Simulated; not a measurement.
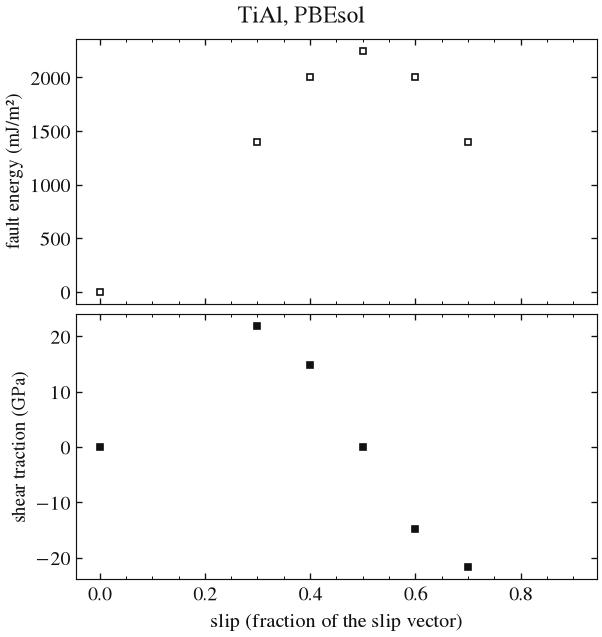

The plot gives the computed fault energy and shear traction against slip for TiAl, space group Pm-3m (No. 221).

Structure:
```xyz
8
Lattice="0.0000 0.0000 -3.1565 -3.1565 3.1565 0.0000 6.3129 6.3129 0.0000" Properties=species:S:1:pos:R:3 pbc="T T T"
Ti    2.3674    2.3674    0.0000
Ti    2.3674    5.5238    0.0000
Ti    5.5238    5.5238    0.0000
Ti   -0.7891    2.3674    0.0000
Al    0.7891    0.7891   -1.5782
Al    0.7891    3.9456   -1.5782
Al    3.9456    3.9456   -1.5782
Al    3.9456    7.1021   -1.5782
```

How it was computed, with an electronic-structure code: rigid slide of a crystal across a plane by tilting cell vector c, one fault a cell, unrelaxed, by plane-wave density functional theory with PAW datasets, free energies less that of the undisturbed cell; scalar-relativistic. Level: PBEsol, no spin polarisation.

wave cutoff 420 eV; k mesh 19×13×7; occupations Gaussian; smearing width 0.15 eV; k shift (0, 0, 0) (mesh steps); start relaxed; height of the cut 0 (fraction of cell vector c); slip vector (1, 0) (multiples of cell vectors a and b).

The points at slip 0.6, 0.7, 0.8 and 0.9 follow from computed ones by symmetry.

The points at slip 0.1, 0.2, 0.8 and 0.9 are left out of the plot. What values does the calculation give there?

```
slip (fraction of the slip vector)  fault energy (mJ/m²)  shear traction (GPa)
                               0.1                 188.8                 11.77
                               0.2                 711.2                 20.45
                               0.8                 711.2                -20.45
                               0.9                 188.8                -11.77
```

Timing: 6 of the runs behind this (PBEsol single point; inputs of 8 atoms) needed 46 to 68 s of wall time each (median 65 s), on 2 threads of Arm Neoverse V1. Launch command: `dft run input.yaml --threads 2 --pin off --max-ram 5120MiB --backend cpu --events-out ev --progress --plain --runs-dir out`. The hosts were shared, and the program was a development build.
